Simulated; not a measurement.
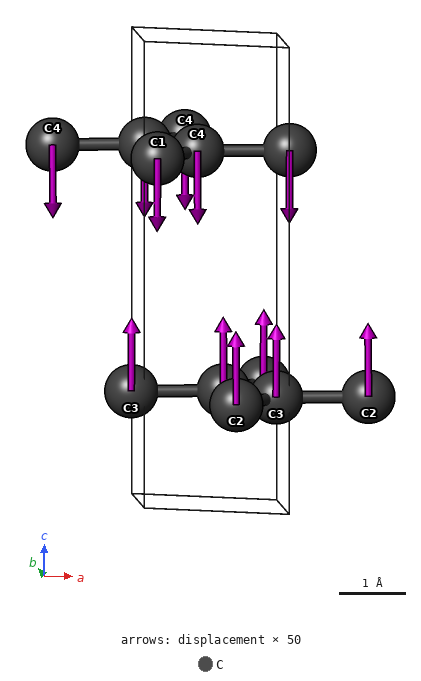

This is a relaxation of crystalline C (set up in Cmme). The starting structure is drawn; purple arrows show the displacements (the part carried along by the change of the cell is left out), 50 times their true length.

The picture is a ball-and-stick view of the cell of the calculation, seen from a free direction.

Computed with an electronic-structure code, DFT r2SCAN, scalar-relativistic, plane waves, PAW. Set-up: plane-wave cutoff 500 eV; k-point mesh 18 × 18 × 6; occupations gaussian; smearing width 0.1 eV; no spin polarisation; cell and atoms relaxed; force threshold 0.005 eV/Å; at most 80 steps.

What did the optimiser do to the structure, and how much energy did it gain?

Answer. The largest moves relative to the cell, 0.023 Å, are those of C1, C2, C3 and C4. C1 goes along −c. Cell: a = b unchanged at 2.456 Å, c 7.173 → 7.116 Å (−0.8 %). Volume −0.8 %. The space group (tolerance 0.01 Å) goes from Cmme (No. 67) to Fmmm (No. 69). Over 4 accepted moves (6 points after the start) the energy falls by 0.1 meV per atom. The largest force component goes from 0.022 to 0.00019 eV/Å. The pressure goes from −0.12 to 0.00 GPa. The line search rejected the trial step at point 1 of the run, counted from 0. The SCF was repeated once at an unchanged geometry on a basis and grid sized afresh for the cell, which shifted the energy by less than 0.05 meV per atom at most. The run took 2 min on 1 thread of Arm Neoverse V2, with other jobs on the host, peak memory 0.55 GiB.

Limits of the set-up: without a dispersion correction the spacing of layers or molecules that only dispersion holds together is unreliable.
